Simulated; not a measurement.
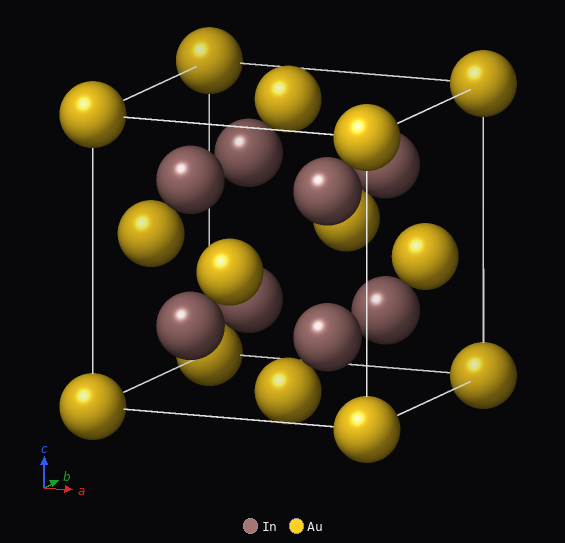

Spheres-only representation of a periodic structure, projected slightly off an axis. The edges of the conventional unit cell are marked. Cell: a = 6.742 Å, b = 6.742 Å, c = 6.742 Å, α = 90.00°, β = 90.00°, γ = 90.00°.

The stoichiometry is In2Au. It takes space group Fm-3m (No. 225) on a face-centred cubic lattice. The arrangement is known as fluorite (CaF₂ type). The cell has 12 atoms, namely 8 In, 4 Au. Each In atom has four Au in a tetrahedral arrangement at about 2.9 Å around it. Around each Au lie eight In in a cubic arrangement at about 2.9 Å.

Starting structure: a structure as deposited in the Crystallography Open Database. The cell was then strained or its atoms displaced on purpose. A calculation with the program used it as input.

Timing: the PBE single point behind this (3 atoms in its input) took 14 s of wall time on one thread (processor not recorded). The program was a development build.
